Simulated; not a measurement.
# Cr (Cmcm): further runs

The runs below take Cr through single point, equation of state, with LDA.

All numbers are computed with an electronic-structure code; they aren't measurements. Logs are shortened: lines on timing, memory, paths and dates and some standing lists are left out, and cuts for length are marked.

## Step 1: The crystal as given

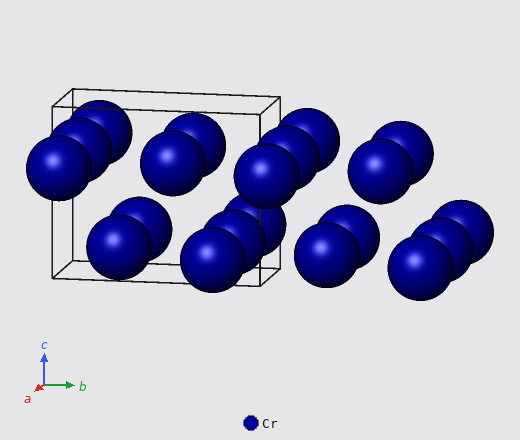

The structure, seen slightly off an axis (chromium blue).

This isn't the form of Cr at room conditions, which is bcc.

## Step 2: Single point, LDA, collinear spin, ferromagnetic start, 10.81 Å³/atom (volume scaled by 0.94)

Contents of input.yaml:

```yaml
crystal:
  lattice:
    - [1.1236347407, -2.4166635374, 0.0]
    - [1.1236347407, 2.4166635374, 0.0]
    - [0.0, 0.0, 3.9813423424]
  atoms:
    - { symbol: Cr, position: [0.87053258, 0.12946742, 0.75], spin: 3.0 }
    - { symbol: Cr, position: [0.12946742, 0.87053258, 0.25], spin: 3.0 }
hamiltonian:
  xc: lda
  pseudopotentials: { kind: paw }
magnetization:
  spin_polarized: true
kpoints:
  mp_grid: { grid: [13, 13, 7] }
scf:
  occupations: { method: fermi_dirac, width: 0.05 }
output:
  forces: true
  stress: true
  eigenvalues: true
```

Potentials or basis: built-in PAW.

Command:

```bash
> dft run input.yaml --threads 2 --pin off --max-ram 5632MiB --backend cpu --events-out ev --progress --plain --runs-dir out
```

What it wrote:

```text
Warning: RAYON_NUM_THREADS=2 ignored (pool sized by the plan → 2); use --threads N
Engine: dft, x86_64-unknown-linux-gnu
Pseudopotentials: kind: paw
Pseudopotential: Cr, paw, valence charge 14, recommended cutoff 420 eV (normal), Cr.paw
Functional definition: SPW92
  exchange = slater_x
  correlation = pw_c
Crystal: 2 atoms, lattice volume = 21.622 Å³
Basis set: ecut = 420 eV, 411 PW (Γ)
Bands: 21, of which v1, the nominal top of the filled ones, is band 14 counted from 1 (13 counted from 0)
Symmetry: 8 space group operations
Space group: Cmcm (ITA 63), of the structure as read, at distance tolerance 2.8e-5 Å
Magnetic group: BNS 63.457 (UNI 555), of the structure as read, at distance tolerance 2.8e-5 Å
k-points: 196 of 1183
Non-local potential: Cr, projectors of the file, l = 0: 3, l = 1: 2, l = 2: 3, l = 3: 1
PAW form: soft (Blöchl's): semilocal exchange-correlation on the pseudo side does not see the compensation charge
PAW frozen core: Cr, regenerated for the run's functional, and the local potential with it (the file was generated under x = pbe(κ = 0.804, μ = 0.2195149727645171), c = pbe(β = 0.06672455060314922))
PAW one-centre angular grid: Cr, 590 points (default); XC on 64 Gauss nodes
Initial density: superposition of atomic densities (chi_scale 0.1, normalization cell)
Starting moments: Σ|m| = 6 μB on 2 of 2 sites
Initial wavefunctions: pseudopotential atomic-orbital guess
Functional: x = slater, c = lda
SCF iter   1: F=—  HF=-6652.514481 eV  |F-HF|=—  |Δ(HF+E_count)|=         —  Δρ=3.37e-1 (↑3.37e-1 ↓1.48e-1)  dr2=9.94e0  dr2_m=1.05e1  M=0.611 μB ∫|m|=0.611 μB  β_m=0.30  ethr=3.10e-3  ⟨swp⟩=3.6  Hψ=28921  notcnv=0
Mixer restart at iter 1: flushing history
preconditioner: auto → none  [metal: Δε(μ)=0.016 eV  Ē_g=7.538 eV  σ=0.050 eV  W_gap=0.08  n_scr=4 (ndim 8)  ℏωp=27.7 eV  f_vac=0.000  D(μ)=1.54/eV (n_scr^D=22)  sad-step TF]
SCF iter   2: F=—  HF=-6647.543563 eV  |F-HF|=—  |Δ(HF+E_count)|=    4.97e0  Δρ=2.16e-1 (↑2.16e-1 ↓1.18e-1)  dr2=3.11e0  dr2_m=5.12e0  M=0.588 μB ∫|m|=0.588 μB  β_m=0.57  ethr=3.10e-3  ⟨swp⟩=2.2  Hψ=17988  notcnv=0  defer=417
SCF iter   3: F=—  HF=-6645.472888 eV  |F-HF|=—  |Δ(HF+E_count)|=    2.07e0  Δρ=5.05e-2 (↑5.05e-2 ↓2.48e-2)  dr2=2.18e-1  dr2_m=2.54e-1  M=0.225 μB ∫|m|=0.225 μB  β_m=0.61  ethr=3.10e-3  ⟨swp⟩=2.3  Hψ=13768  notcnv=0  defer=409
SCF iter   4: F=—  HF=-6645.442598 eV  |F-HF|=—  |Δ(HF+E_count)|=   3.03e-2  Δρ=9.77e-3 (↑3.19e-3 ↓9.77e-3)  dr2=2.00e-2  dr2_m=3.66e-3  M=0.046 μB ∫|m|=0.049 μB  β_m=0.80  ethr=7.77e-4  ⟨swp⟩=2.8  Hψ=17561  notcnv=0  defer=348
SCF iter   5: F=—  HF=-6645.455120 eV  |F-HF|=—  |Δ(HF+E_count)|=   1.25e-2  Δρ=8.07e-4 (↑8.07e-4 ↓6.45e-4)  dr2=7.74e-5  dr2_m=6.94e-5  M=0.002 μB ∫|m|=0.005 μB  β_m=0.87  ethr=7.15e-5  ⟨swp⟩=2.1  Hψ=14117  notcnv=0  defer=345
SCF iter   6: F=—  HF=-6645.455227 eV  |F-HF|=—  |Δ(HF+E_count)|=   1.07e-4  Δρ=1.75e-4 (↑8.10e-5 ↓1.75e-4)  dr2=3.98e-6  dr2_m=2.35e-6  M=0.001 μB ∫|m|=0.001 μB  β_m=0.86  ethr=2.76e-7  ⟨swp⟩=2.0  Hψ=13653  notcnv=0  defer=345
SCF iter   7: F=—  HF=-6645.455227 eV  |F-HF|=—  |Δ(HF+E_count)|=   1.10e-7  Δρ=5.07e-5 (↑5.07e-5 ↓3.75e-5)  dr2=8.62e-8  dr2_m=3.70e-7  M=0.000 μB ∫|m|=0.000 μB  β_m=0.93  ethr=1.42e-8  ⟨swp⟩=2.5  Hψ=13490  notcnv=0  defer=345
SCF iter   8: F=—  HF=-6645.455227 eV  |F-HF|=—  |Δ(HF+E_count)|=   1.06e-7  Δρ=1.31e-5 (↑1.31e-5 ↓8.49e-6)  dr2=2.63e-8  dr2_m=1.77e-8  M=0.000 μB ∫|m|=0.000 μB  β_m=0.88  ethr=3.08e-10  ⟨swp⟩=2.1  Hψ=12818  notcnv=0  defer=345
SCF iter   9: F=—  HF=-6645.455227 eV  |F-HF|=—  |Δ(HF+E_count)|=   1.02e-8  Δρ=1.90e-6 (↑1.90e-6 ↓1.62e-6)  dr2=1.23e-9  dr2_m=1.73e-10  M=0.000 μB ∫|m|=0.000 μB  β_m=0.77  ethr=9.39e-11  ⟨swp⟩=2.0  Hψ=11767  notcnv=0  defer=345
SCF iter  10: F=-6645.455227 eV  HF=-6645.455227 eV  |F-HF|=3.46e-11  |Δ(HF+E_count)|=  5.96e-10  Δρ=3.57e-7 (↑3.57e-7 ↓3.18e-7)  dr2=5.02e-11  dr2_m=5.69e-12  M=-0.000 μB ∫|m|=0.000 μB  ethr=4.38e-12  ⟨swp⟩=4.1  Hψ=28012  notcnv=0
SCF 1 converged in 10 iterations: F = -6645.455227 eV  dr2 = 5.02e-11
WARN: the starting moments were not kept: the SCF closed with an absolute magnetisation of 3.6e-6 μB, where they sum to 6 μB in size (2 sites). That is at most 0.1 of that sum. Measured as dr2_m measures the in/out step, that magnetisation stands 3.8e-12 eV from none, at or under the dr2_threshold of 1.0e-7 eV: it is no larger than a step whose dr2_m would equal this threshold. The system may hold no moment; this SCF shows only that its start led to no more than that. To try another start: raise the starting moments (crystal.atoms[].spin, magnetization.per_species, magnetization.initial_magnetization, or on a non-collinear deck that types none of these the spinor_matrix: blocks that start its atoms; where the total moment is fixed, keep their sum and leave initial_magnetization as it is; typed ones take the place of any that the run laid by itself, positive ones on a crystal's lanthanoids without a Hubbard term where scf.initial_density.shell_occupations: [] is typed) or, if the notice of its spin-set hold's release reads "site moments contracting" or "site moments show no strong build", lengthen the hold (scf.mixing.spin_hold: { on: { confirm: 4 } }). Each may lead to a state that holds a moment. A second SCF, from the converged charge density, with the starting moments and any scf.initial_density.shell_occupations laid on it anew, would have followed, and was not run: the deck does not ask for one (magnetization.retry_lost_moments is false, the default). To let it run, set magnetization.retry_lost_moments: true and run the deck again, where that key's refused combinations let it; where memory then withholds it, that run's warning says so.
SCF converged after 10 iterations
Magnetization: -0.0000 μB (14.0000 up, 14.0000 down)
Absolute magnetization: 0.0000 μB (∫|ρ↑−ρ↓|, with the PAW one-centre terms)
Spin contamination: 0.0000 ħ² per cell (⟨S²⟩ above its minimum at these occupations)
Per-site moments (μB) at R_I (Å): [(-1.2614882384364011e-6, 0.9269986610775), (-1.2614882384189832e-6, 0.9269986610775)]
Free energy (F): -6645.455227 eV
Harris-Foulkes:  -6645.455227 eV  (|F-HF|=3.46e-11)
Internal energy: -6645.433087 eV  (E = F + TS)
E sigma→0 (E₀):  -6645.444157 eV
Entropy (-TS):   -0.022139 eV (-11.070 meV/atom)
Fermi energy:    20.570537 eV
--- Per-component energies (eV) ---
  E_band       = -248.687838
  E_kinetic    = 693.471206
  E_local      = -2269.986962  (includes V_loc(G=0)·N_el)
  E_nonlocal   = 169.746242
  E_hartree    = 1000.927813
  E_xc         = -279.893227
  E_vxc        = -359.093717  (∫ρ·V_xc dr)
  E_paw        = -2284.339830  (= ΣΔE_a)
  E_vpaw       = -484.681314  (= ΣTr[D̂ρ^β])
  E_aug_tail   = 0.000643  (compensation charges beyond the density's cutoff)
  E_ewald      = -3676.089222
  E_core_change = 0.730249  (= ΣΔE_core)
  E_smearing   = -0.022139  (= −TS)
  E_closure    = 0.000000  (closes the sum)
  Σ components = -6645.455227   (vs F -6645.455227, Δ=0.00e0)
--- Forces (eV/Å), atoms counted from 1 ---
  atom   1  Cr     0.00000000     0.20088465     0.00000000
  atom   2  Cr     0.00000000    -0.20088465     0.00000000
  max |Σ_I F_I| component: 2.78e-17 eV/Å
--- Stress (GPa, compression-positive) ---
        6.239465       0.000000       0.000000
        0.000000       4.746938       0.000000
        0.000000       0.000000      11.862766
  P = ⅓ Tr σ = 7.6164 GPa (76.164 kbar)
--- Band table (eV; the first three rows and the last of 392) ---
  k-point 0 ↑: bands = ["-50.5658", "-50.2861", "-22.6715", "-21.9575", "-21.6507", "-21.4737", "-21.3616", "-21.3475", "12.6131", "15.9134", "18.2331", "18.4743", "19.6170", "20.7245", "21.6435", "21.6845", "21.8326", "22.3849", "22.5521", "23.4254", "31.1580"]
  k-point 1 ↑: bands = ["-50.5522", "-50.3002", "-22.6157", "-21.9452", "-21.6651", "-21.5331", "-21.3609", "-21.3482", "12.8465", "15.9363", "18.2281", "18.4662", "19.8042", "20.5319", "21.2396", "21.4917", "21.5420", "22.5627", "22.7006", "23.2017", "32.0404"]
  k-point 2 ↑: bands = ["-50.5140", "-50.3396", "-22.4583", "-21.9169", "-21.7049", "-21.6914", "-21.3589", "-21.3501", "13.5087", "15.8771", "18.2778", "18.4520", "20.0108", "20.0376", "20.3775", "21.2681", "21.3096", "22.6146", "22.8518", "22.9414", "34.1289"]
  k-point 195 ↓: bands = ["-50.3558", "-50.3441", "-22.6169", "-22.6020", "-21.7331", "-21.7016", "-21.4354", "-21.3953", "15.9361", "16.0478", "17.4677", "17.8164", "20.7369", "20.8773", "21.9336", "22.4525", "23.0260", "23.1578", "23.1854", "23.6395", "30.4304"]
```

Run time: 7.2 s. Hardware: 2 threads of Intel Xeon Platinum 8375C at 2.90GHz (Ice Lake), shared host; peak memory 0.48 GiB.

Results:

- Free energy: -6645.4552 eV
- Pressure: 7.6 GPa
- Largest force: 0.201 eV/Å
- Band gap on the k mesh: none (metal or under the smearing width)
- Net moment: 0.00 μB per cell
- Absolute moment: 0.00 μB per cell

Caveat: the starting moments collapsed, and a magnetic state may lie lower; the starting moments weren't kept.

## Step 3: Single point, LDA, collinear spin, ferromagnetic start, 11.04 Å³/atom (volume scaled by 0.96)

input.yaml: that of step 2 with these lines changed.

```diff
@@ -2,5 +2,5 @@
   lattice:
-    - [1.1236347407, -2.4166635374, 0.0]
-    - [1.1236347407, 2.4166635374, 0.0]
-    - [0.0, 0.0, 3.9813423424]
+    - [1.1315479221, -2.4336828554, 0.0]
+    - [1.1315479221, 2.4336828554, 0.0]
+    - [0.0, 0.0, 4.0093808883]
   atoms:
```

Potentials or basis: built-in PAW.

Command:

```bash
> dft run input.yaml --threads 2 --pin off --max-ram 5632MiB --backend cpu --events-out ev --progress --plain --runs-dir out
```

Wall time 6 s (2 threads of Intel Xeon Platinum 8375C at 2.90GHz (Ice Lake), shared host); peak memory 0.48 GiB.

The run converged. Its results:

```
Free energy            : -6645.4679 eV
Pressure               : 1.4 GPa
Largest force          : 0.188 eV/Å
Band gap on the k mesh : none (metal or under the smearing width)
Net moment             : 0.00 μB per cell
Absolute moment        : 0.00 μB per cell
```

Caveat: the starting moments collapsed, and a magnetic state may lie lower; the starting moments weren't kept.

## Step 4: Single point, LDA, collinear spin, ferromagnetic start, 11.27 Å³/atom (volume scaled by 0.98)

input.yaml: that of step 3 with these lines changed.

```diff
@@ -2,5 +2,5 @@
   lattice:
-    - [1.1315479221, -2.4336828554, 0.0]
-    - [1.1315479221, 2.4336828554, 0.0]
-    - [0.0, 0.0, 4.0093808883]
+    - [1.1393519475, -2.4504674055, 0.0]
+    - [1.1393519475, 2.4504674055, 0.0]
+    - [0.0, 0.0, 4.0370326648]
   atoms:
```

Command:

```bash
> dft run input.yaml --threads 2 --pin off --max-ram 5632MiB --backend cpu --events-out ev --progress --plain --runs-dir out
```

Wall time 6.5 s (2 threads of Intel Xeon Platinum 8375C at 2.90GHz (Ice Lake), shared host); peak memory 0.49 GiB.

The run converged. Its results:

| Property | Result |
| --- | --- |
| Free energy | -6645.4637 eV |
| Pressure | -4.3 GPa |
| Largest force | 0.175 eV/Å |
| Band gap on the k mesh | none (metal or under the smearing width) |
| Net moment | 0.00 μB per cell |
| Absolute moment | 0.00 μB per cell |

Caveat: the starting moments collapsed, and a magnetic state may lie lower; the starting moments weren't kept.

## Step 5: Single point, LDA, collinear spin, ferromagnetic start, 11.50 Å³/atom

input.yaml: that of step 4 with these lines changed.

```diff
@@ -2,5 +2,5 @@
   lattice:
-    - [1.1393519475, -2.4504674055, 0.0]
-    - [1.1393519475, 2.4504674055, 0.0]
-    - [0.0, 0.0, 4.0370326648]
+    - [1.147050505, -2.46702512, 0.0]
+    - [1.147050505, 2.46702512, 0.0]
+    - [0.0, 0.0, 4.06431074]
   atoms:
```

Command:

```bash
> dft run input.yaml --threads 2 --pin off --max-ram 5632MiB --backend cpu --events-out ev --progress --plain --runs-dir out
```

Run time: 7 s. Hardware: 2 threads of Intel Xeon Platinum 8375C at 2.90GHz (Ice Lake), shared host; peak memory 0.5 GiB.

It converged, with:

```yaml
Free_energy: -6645.4441 eV
Pressure: -9.3 GPa
Largest_force: 0.162 eV/Å
Band_gap_on_the_k_mesh: none (metal or under the smearing width)
Net_moment: 0.00 μB per cell
Absolute_moment: 0.00 μB per cell
```

Caveat: the starting moments collapsed, and a magnetic state may lie lower; the starting moments weren't kept.

## Step 6: Single point, LDA, collinear spin, ferromagnetic start, 11.73 Å³/atom (volume scaled by 1.02)

input.yaml: that of step 5 with these lines changed.

```diff
@@ -2,5 +2,5 @@
   lattice:
-    - [1.147050505, -2.46702512, 0.0]
-    - [1.147050505, 2.46702512, 0.0]
-    - [0.0, 0.0, 4.06431074]
+    - [1.1546470873, -2.4833635108, 0.0]
+    - [1.1546470873, 2.4833635108, 0.0]
+    - [0.0, 0.0, 4.0912274896]
   atoms:
@@ -21 +21,5 @@
   eigenvalues: true
+  write_density: true
+  write_potential: true
+  elf: true
+  volumetric_format: npy
```

Potentials or basis: built-in PAW.

Command:

```bash
> dft run input.yaml --threads 2 --pin off --max-ram 5632MiB --backend cpu --events-out ev --progress --plain --runs-dir out
```

Wall time 8.1 s (2 threads of Intel Xeon Platinum 8375C at 2.90GHz (Ice Lake), shared host); peak memory 0.51 GiB.

It converged, with:

- Free energy: -6645.4108 eV
- Pressure: -13.8 GPa
- Largest force: 0.151 eV/Å
- Band gap on the k mesh: none (metal or under the smearing width)
- Net moment: 0.00 μB per cell
- Absolute moment: 0.00 μB per cell

Caveat: the starting moments collapsed, and a magnetic state may lie lower; the starting moments weren't kept.

## Step 7: Single point, LDA, collinear spin, ferromagnetic start, 11.96 Å³/atom (volume scaled by 1.04)

input.yaml: that of step 6 with these lines changed.

```diff
@@ -2,5 +2,5 @@
   lattice:
-    - [1.1546470873, -2.4833635108, 0.0]
-    - [1.1546470873, 2.4833635108, 0.0]
-    - [0.0, 0.0, 4.0912274896]
+    - [1.1621450058, -2.4994896998, 0.0]
+    - [1.1621450058, 2.4994896998, 0.0]
+    - [0.0, 0.0, 4.1177946463]
   atoms:
@@ -21,5 +21 @@
   eigenvalues: true
-  write_density: true
-  write_potential: true
-  elf: true
-  volumetric_format: npy
```

Command:

```bash
> dft run input.yaml --threads 2 --pin off --max-ram 5632MiB --backend cpu --events-out ev --progress --plain --runs-dir out
```

Run time: 7.2 s. Hardware: 2 threads of Intel Xeon Platinum 8375C at 2.90GHz (Ice Lake), shared host; peak memory 0.5 GiB.

Results (log left out):

- Free energy: -6645.3651 eV
- Pressure: -17.9 GPa
- Largest force: 0.139 eV/Å
- Band gap on the k mesh: none (metal or under the smearing width)
- Net moment: 0.00 μB per cell
- Absolute moment: 0.00 μB per cell

Caveat: the starting moments collapsed, and a magnetic state may lie lower; the starting moments weren't kept.

## Step 8: Single point, LDA, collinear spin, ferromagnetic start, 12.19 Å³/atom (volume scaled by 1.06)

input.yaml: that of step 7 with these lines changed.

```diff
@@ -2,5 +2,5 @@
   lattice:
-    - [1.1621450058, -2.4994896998, 0.0]
-    - [1.1621450058, 2.4994896998, 0.0]
-    - [0.0, 0.0, 4.1177946463]
+    - [1.1695474029, -2.5154104456, 0.0]
+    - [1.1695474029, 2.5154104456, 0.0]
+    - [0.0, 0.0, 4.1440233448]
   atoms:
```

Command:

```bash
> dft run input.yaml --threads 2 --pin off --max-ram 5632MiB --backend cpu --events-out ev --progress --plain --runs-dir out
```

It took 7.1 s on 2 threads of Intel Xeon Platinum 8375C at 2.90GHz (Ice Lake), shared host; peak memory 0.5 GiB.

Results (log left out):

```yaml
Free_energy: -6645.3085 eV
Pressure: -21.5 GPa
Largest_force: 0.128 eV/Å
Band_gap_on_the_k_mesh: none (metal or under the smearing width)
Net_moment: 0.00 μB per cell
Absolute_moment: 0.00 μB per cell
```

Caveat: the starting moments collapsed, and a magnetic state may lie lower; the starting moments weren't kept.

## Step 9: Equation of state, LDA, collinear spin, ferromagnetic start

Potentials or basis: built-in PAW.

This step only gathers the single runs of the series.

What came out:

```
Equilibrium volume                        : 11.09 Å³/atom
Bulk modulus at fixed shape and positions : 279 GPa
Pressure derivative of the bulk modulus   : 4.2
```

Energy against volume, from the lowest point:
```tsv
volume (Å³/atom)	energy (meV/atom)
10.811	6.36
11.041	0.00
11.271	2.15
11.501	11.94
11.731	28.59
11.961	51.41
12.191	79.73
```

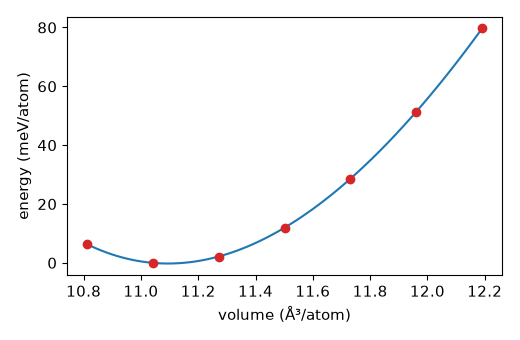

E(V) and its fit.

Caveat: the cell was scaled at fixed shape and fractional positions, which overstates the stiffness of a crystal with free parameters, most of all of layers and chains.
